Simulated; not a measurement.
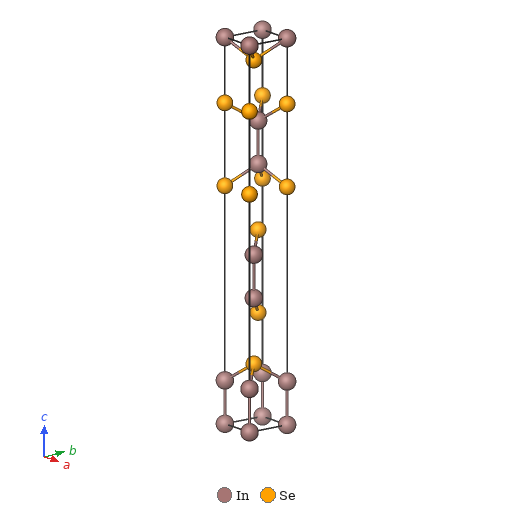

System: InSe, space group R3m (No. 160). The picture shows the conventional cell.

Starting cell:
```
CELL_PARAMETERS angstrom
2.00000 1.15470 8.31670
-2.00000 1.15470 8.31670
0.00000 -2.30940 8.31670
ATOMIC_POSITIONS crystal
In 0.00000 0.00000 0.00000
In 0.11220 0.11220 0.11220
Se 0.61550 0.61550 0.61550
Se 0.83000 0.83000 0.83000
```

How it was computed, with an electronic-structure code: periodic Kohn-Sham DFT of a crystal at fixed atoms, scaled to the stated factor times the given cell; pressure positive in compression. Level: PBEsol.

method all-electron PAW; relativity scalar; k mesh 7×7×7; occupations Fermi–Dirac; smearing width 0.01 eV; nucleus Gaussian.

V(given) is 28.81 Å³/atom.

Describe the result: the pressure and largest field gradient Vzz against V/V(given). The V/V(given) takes the values 0.94, 0.96, 0.98, 0.99, 1.01, 1.02, 1.04, 1.06.

The pressure falls from 4.010 GPa at V/V(given) 0.94 to −2.403 GPa at 1.06, and changes sign near 1.01. The largest field gradient Vzz rises from −11.286 1e21 V/m² at V/V(given) 0.94 to −9.728 1e21 V/m² at 1.06. The volume at zero pressure from a fit of the pressures is 28.9 Å³/atom. The bulk modulus from that fit is 51.2 GPa.

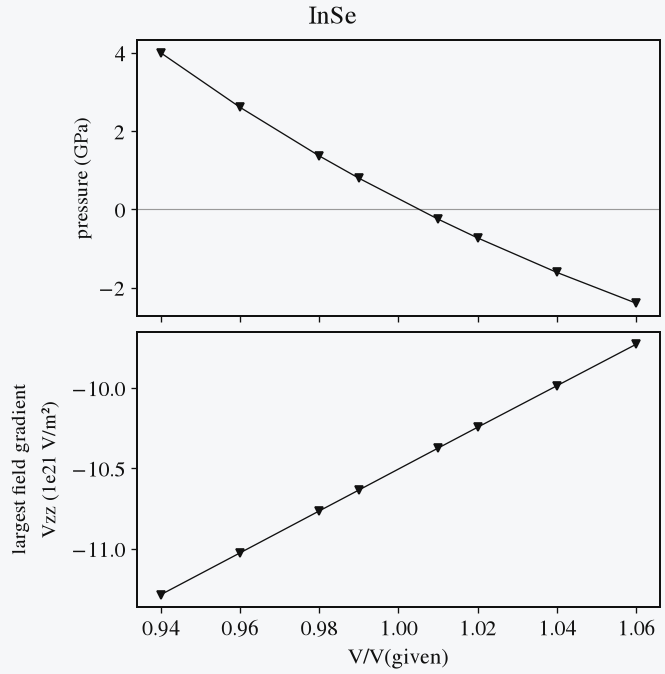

Keep in mind: field gradient without spin-orbit coupling on heavy atoms; the atomic fractions, and in a volume scan the shape, are frozen while scaling, which makes layered, chain and framework solids too stiff.

Timing: 8 timed runs behind this (inputs of 4 atoms) took 15 to 18 s of wall time each (median 17 s), on one thread of Intel Xeon 6975P-C (Granite Rapids). Launch command: `dft run input.yaml --threads 1 --pin off --max-ram 6144MiB --backend cpu --events-out ev --progress --plain --runs-dir out`. The hosts were shared, and the program was a development build.
